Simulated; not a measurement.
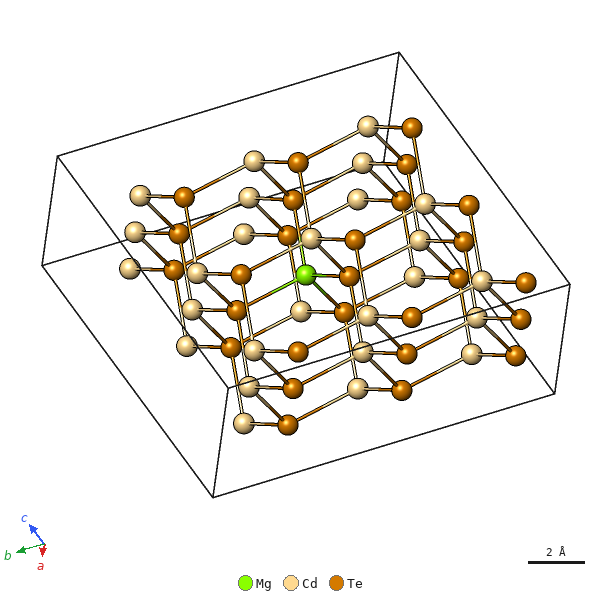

Shown here is a ball-and-stick view of the crystal, taken from a general direction. One supercell is framed, with atoms on its boundary repeated. The host is CdTe, in a cell of 54 sites, and the cell is neutral.

> Which defect is modelled here, and what are its neighbours?

Magnesium on a cadmium site (a substitutional impurity). It is bonded to four Te in a tetrahedral arrangement at about 2.8 Å.

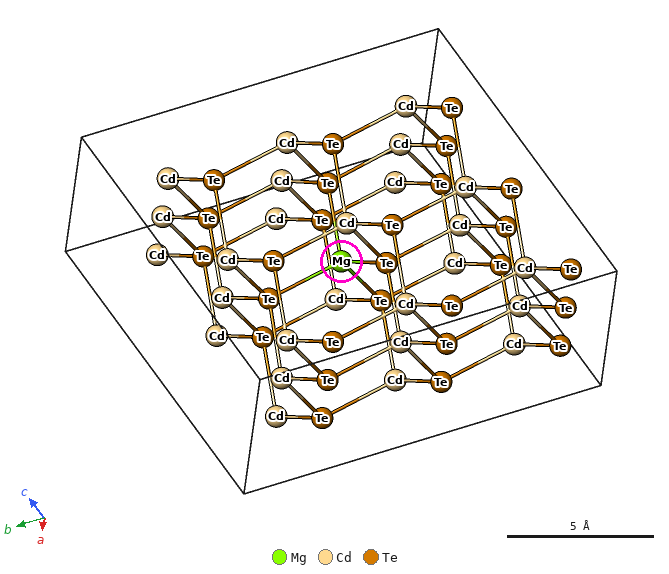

The same cell with a ring at the defect's site.

The atoms were relaxed in the host's cell with the program, DFT PBE, scalar-relativistic, plane waves, PAW.

Cost: the PBE relaxation behind this (54 atoms in its input) took 2.8 min on 8 threads of Arm Neoverse V2, with a peak memory of 12 GiB. The machine was shared, and the program was a development build.
